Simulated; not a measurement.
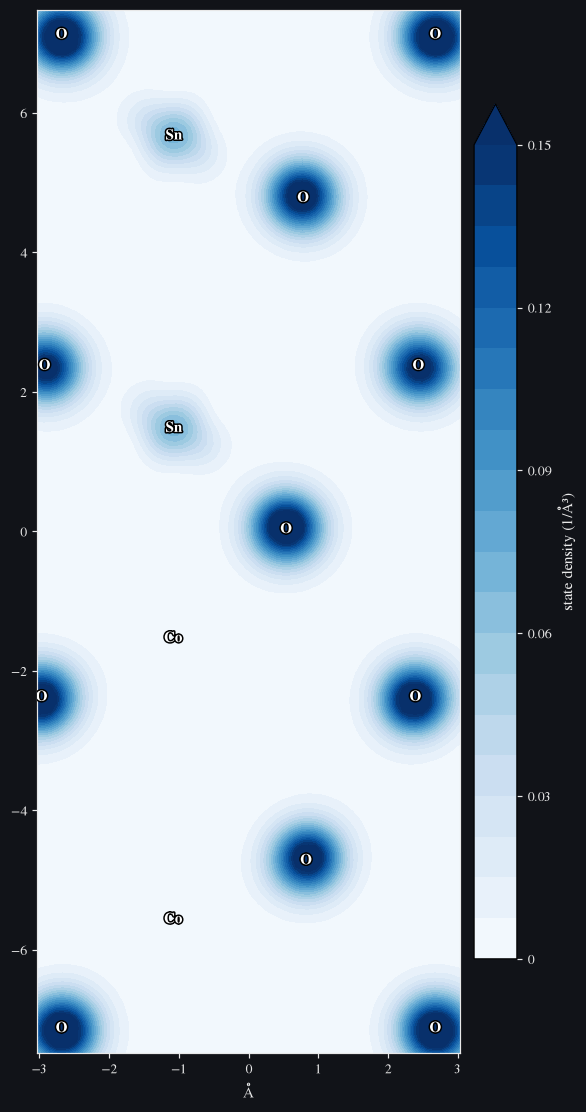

The picture shows: CoSnO$_{3}$. Density of the Kohn–Sham states from −20.3 to −17.3 eV about the Fermi level (a separate group of bands (semicore or deep states)), scaled to one electron a cell: a map on the (100) plane of the conventional cell.

Space group R-3; spin-polarised. It comes out metallic at this level (no Hubbard term), which in such compounds can be an artefact. Net moment 6.0 μB in the 10-atom cell of the calculation; other magnetic orders weren't tried. The cell comes from a database of computed structures, not from a measurement.

Theory: DFT PBE, scalar-relativistic, plane waves, PAW.

In a PAW calculation such maps are meaningful between the atoms, not at the nuclei.

Which atoms and orbitals make up these states?

Löwdin projections on the PAW files' atomic orbitals give O 2s (75 %) and Sn 5p (10 %).
In space (atomic cells sized by Bader volumes) the density divides as O about 90 %, Sn about 10 % and Co little.
The group holds 12 electrons when full, in the cell of the calculation (10 atoms).

Cost: of two timed runs behind this (inputs of 10 atoms), the shorter needed 35 s of wall time and the longer 2.2 min, on 2 threads of Arm Neoverse N1. The hosts were shared, so the times are rough. The program was a development build.
